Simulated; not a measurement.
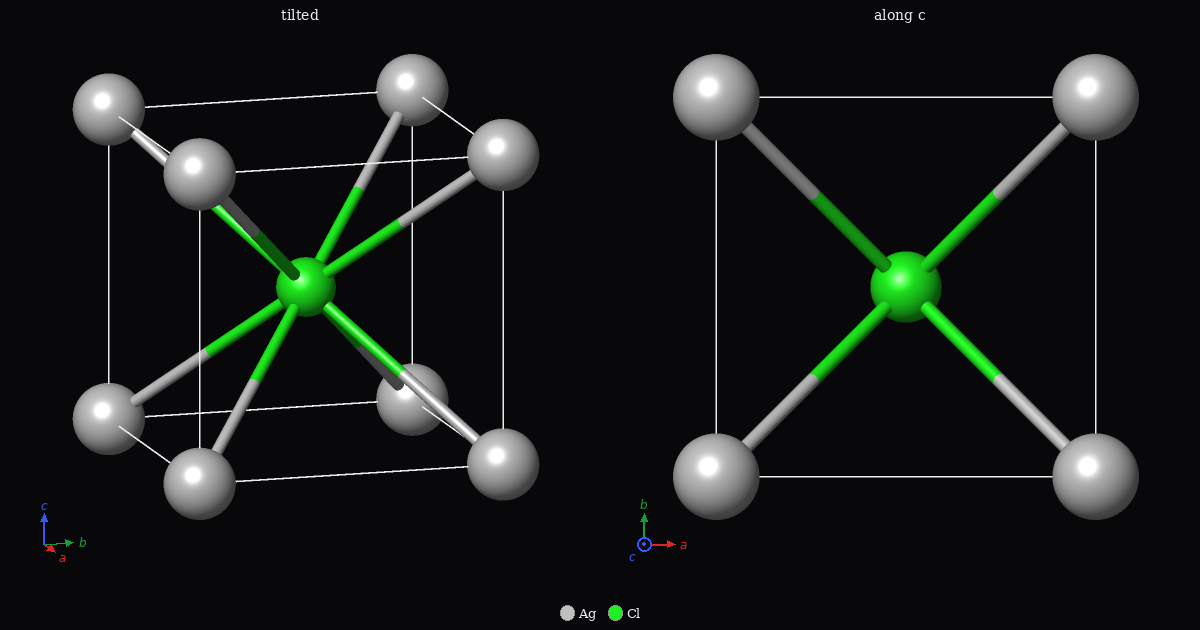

An orthographic ball-and-stick view of the structure, slightly off an axis and along the c axis. Atoms at the boundary of the simulation cell (the box) are drawn once for each face, edge or corner they touch.

Input for the calculation:
```yaml
crystal:
  lattice:
    - [3.433973, 0.0, 0.0]
    - [0.0, 3.433973, 0.0]
    - [0.0, 0.0, 3.433973]
  atoms:
    - { symbol: Ag, position: [0.0, 0.0, 0.0] }
    - { symbol: Cl, position: [0.5, 0.5, 0.5] }
basis:
  ecutwfc: 500
kpoints:
  mp_grid: { grid: [8, 8, 8] }
hamiltonian:
  xc: r2scan
scf:
  occupations: { method: gaussian, width: 0.05 }
output:
  forces: true
  stress: true
  eigenvalues: true
```

Level of theory: DFT r2SCAN, scalar-relativistic, plane waves, PAW. Settings were a 500 eV plane-wave basis, k-grid 8×8×8, Gaussian smearing of 0.05 eV, no spin polarisation.

**What does the calculation say: metal or gapped?**

A semiconductor at this level, with a gap of 1.21 eV on the k-mesh (the true edges may lie between mesh points, so the gap can be somewhat smaller).

**What pressure does the calculation give for this cell?**

The computed pressure is -1.8 GPa (stretched: it would shrink).

It goes back to a structure listed in the Materials Project. Earlier steps of the study may have refined or changed the cell and positions. A calculation with the program used it as input.

Run time: the r2SCAN single point behind this (2 atoms in its input) needed 1.6 s of wall time on one thread (processor not recorded). The program was a development build.
